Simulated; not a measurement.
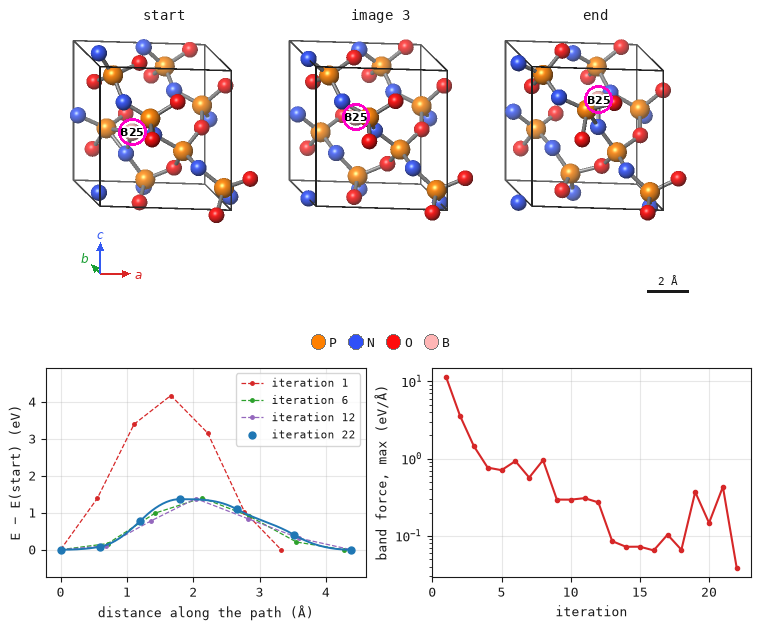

NEB run on a defect cell of composition BP8N8O8 (cell charge +1) (25 atoms in the cell). Images are numbered from 0 (start) to 6 (end). The plot follows the band through its iterations. Style: ball-and-stick. Shown: the simulation cell (origin moved), slightly off an axis. The moving atom is ringed, with any periodic copies. Bonds to atoms that aren't drawn are left out.

All numbers below come from an electronic-structure code, DFT PBE, scalar-relativistic, plane waves, PAW. Run with plane-wave cutoff 420 eV; k-point mesh 2 × 2 × 2; Gaussian smearing 0.02 eV; 5 movable images; climbing image.

Judge this run.

Answer. The run is converged, with reservations. The band converged in 22 iterations. The largest component of the band force went from 11 to 0.038 eV/Å. The climbing image converged on the top of the path. Its curvatures weren't checked. The first iteration put the highest image at 4.17 eV. The barrier is about 1.37 eV in both directions, with image 3 at the top; the ends have the same energy.

Limits of the set-up: the periodic images lie only 6.7 Å apart, so the values are limited by the cell's size; the cell is charged, on a uniform background, and energies carry no finite-size correction.

Time and hardware: the PBE path search behind this (25 atoms in its input) needed 15 min of wall time on 4 threads of Intel Xeon at 2.5 GHz (Skylake/Cascade Lake), with a peak memory of 1.5 GiB. Command: `dft run input.yaml --threads 4 --pin off --max-ram 8192MiB --backend cpu --events-out ev --progress --plain --runs-dir out`. The host was shared with other jobs. The program was a development build.
